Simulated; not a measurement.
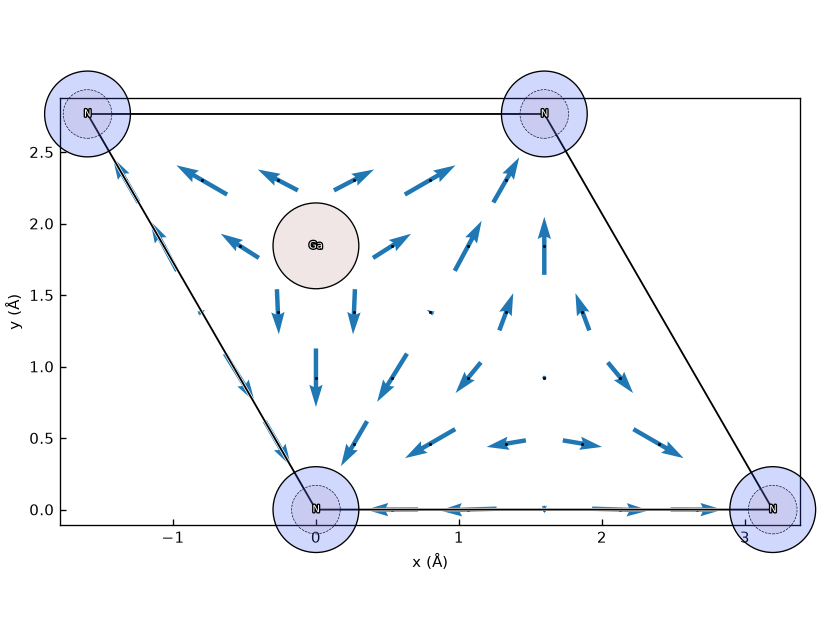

Cu on a GaN(111) slab cut from the F-43m phase, its upper half relaxed before the scan (16 atoms of substrate and one adsorbate in a 2 × 2 cell). 
- Cu is moved over the surface cell at a fixed height above a rigid substrate; the origin of the map has the adsorbate above N9; the height is held at 2.50 Å.
- Places are given modulo a cell vector. The map is drawn in real space over the plane of the surface.
- The grid has 6 × 6 points; 10 points were computed and 26 follow by symmetry.
- Places are given in fractions of the 1 × 1 surface cell.
- At a fixed height the lowest place need not be the adsorption site.
- These are results of DFT PBE+D3(BJ), scalar-relativistic, plane waves, PAW, not measurements. Settings: cutoff 420 eV, k-mesh 6×6×1, gaussian smearing 0.05 eV, spin-polarised.

The picture shows dots at the grid points, arrows along the force (downhill), their lengths compressed, labelled circles for the atoms of the top layer and small ones for the second layer, the outline of one cell of the plane.

Question: The arrows alone are given. Where is the energy lowest?

Answer: The arrows converge at the top site over a surface N atom, (0/6, 0/6) of the cell vectors (read from the interpolated surface).

The energy map of the same scan:

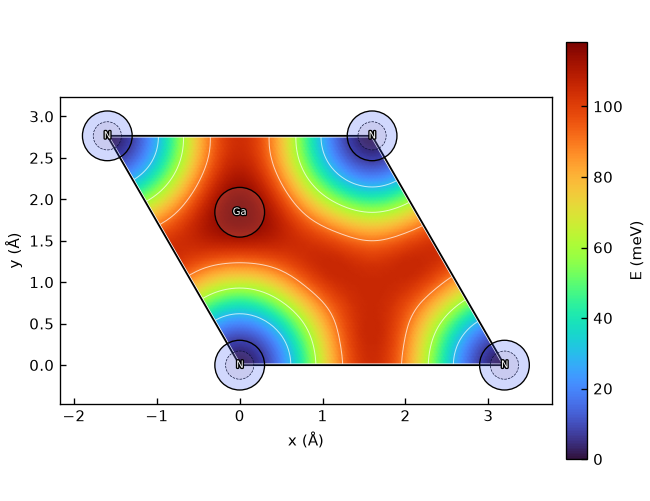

Energies are in meV, from the lowest grid point; between grid points the surface is interpolated.

PAW datasets: the set soft_1.

Timing: the run behind this (17 atoms in its input) took 23 min of wall time on 4 threads of Arm Neoverse V1. Launch command: `dft run input.yaml --threads 4 --pin off --max-ram 12288MiB --backend cpu --events-out ev --progress --plain --runs-dir out`. The host was shared, and the program was a development build.
